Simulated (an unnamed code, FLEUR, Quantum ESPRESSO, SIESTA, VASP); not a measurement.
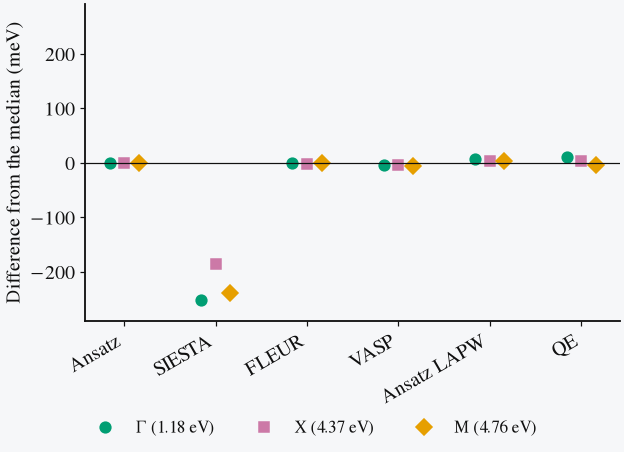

Lowest conduction level at each named k point, counted from the valence-band top at Γ, for rutile-type SnO2, space group P4_2/mnm, 6 atoms in the cell; a = 4.738 Å, c = 3.187 Å (tetragonal axes). Six runs by five programs used PBEsol (no spin polarisation, no spin-orbit coupling) on the same cell and 6×6×8 k mesh. The plot shows each result less the median of the plane-wave and all-electron runs, which the legend gives. The cell is at 5 GPa in the unnamed code.

### What spread should one expect between these programs?

The plane-wave and all-electron programs (unnamed code, Quantum ESPRESSO, FLEUR, VASP and unnamed-code LAPW) agree within 15 meV at these points. SIESTA departs by up to −253 meV (at Γ).

```
         program          kind  valence electrons  Γ (eV)  X (eV)  M (eV)
         unnamed   plane waves                 52   1.181   4.365   4.760
          SIESTA   local basis                 52   0.928   4.178   4.521
           FLEUR  all-electron                  –   1.180   4.363   4.760
            VASP   plane waves                 52   1.177   4.360   4.754
    unnamed LAPW  all-electron                  –   1.187   4.367   4.762
Quantum ESPRESSO   plane waves                 52   1.192   4.367   4.756
```

Settings. Unnamed-code PAW, 420 eV cutoff, Fermi-Dirac smearing of 0.1 eV (unnamed code). PseudoDojo 0.4 standard (PBEsol files), Fermi-Dirac smearing of 0.05 eV (SIESTA 5.4.2). all-electron, Fermi-Dirac smearing of 0.05 eV (FLEUR). VASP PAW PBE potentials, release 64 (Sn_d, O), 520 eV cutoff, Fermi-Dirac smearing of 0.05 eV (VASP 6.6.1). all-electron LAPW, Fermi-Dirac smearing of 0.05 eV (unnamed code). GBRV 1.5 PBEsol, 925 eV cutoff, Fermi-Dirac smearing of 0.05 eV (Quantum ESPRESSO).

LDA, GGA and most meta-GGA functionals understate gaps. The unnamed code and VASP: the PAW data sets were made with another functional. SIESTA: the basis of atomic orbitals isn't converged, which shifts gaps and empty levels.

Cost (inputs of 6 atoms): PBEsol single point in the unnamed code, 26 s on 4 threads. The hosts were shared with other jobs. The unnamed code was a development build. Quantum ESPRESSO was version 7.5.
